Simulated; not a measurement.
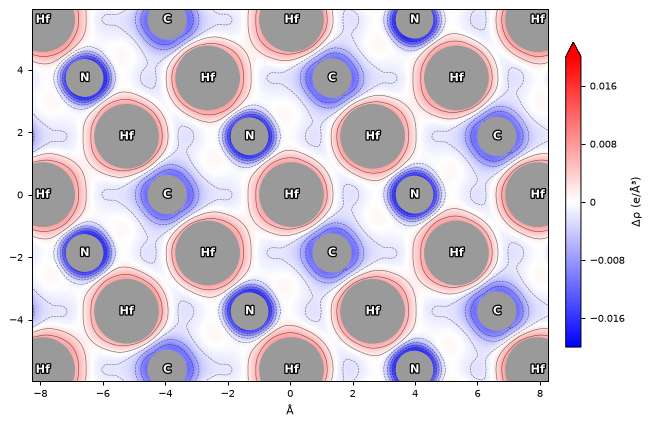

Hf$_{2}$CN: difference of two self-consistent densities at the same geometry, ρ(LDA) − ρ(PBE), on the (110) plane of the conventional cell. Grey discs cover the cores, where the PAW densities can't be compared. Cores are masked to 1.0 Å (Hf), 0.6 Å (C) and 0.6 Å (N).

Space group R-3m. The cell comes from a database of computed structures, not from a measurement.

Both runs: unnamed code, scalar-relativistic, plane waves and PAW, same cutoff, k-points and PAW files (made with PBE).

```
Hf C N
1.0
     3.23536    0.00000    0.00000
    -1.61768    2.80190    0.00000
     0.00000    0.00000   15.84807
Hf C N
6 3 3
Direct
  0.66667 0.33333 0.08198
  0.33333 0.66667 0.41531
  0.00000 0.00000 0.74864
  0.00000 0.00000 0.25136
  0.66667 0.33333 0.58469
  0.33333 0.66667 0.91802
  0.00000 0.00000 0.00000
  0.66667 0.33333 0.33333
  0.33333 0.66667 0.66667
  0.33333 0.66667 0.16667
  0.00000 0.00000 0.50000
  0.66667 0.33333 0.83333
```

Question: What differs between the two levels of theory?

Answer: Against PBE, and outside the masked cores, the largest gain lies at the edge of the masked core of Hf, and the largest loss lies at the edge of the masked core of N. Bader charges are Hf +1.98, C −2.11 and N −1.85 e with PBE and Hf +1.90, C −2.01 and N −1.80 e with LDA. At this volume the pressure is 5 GPa with PBE and −9 GPa with LDA.

Run times: 49 s (LDA) and 49 s (base cell), on 1 thread of Arm Neoverse V1 (shared host).
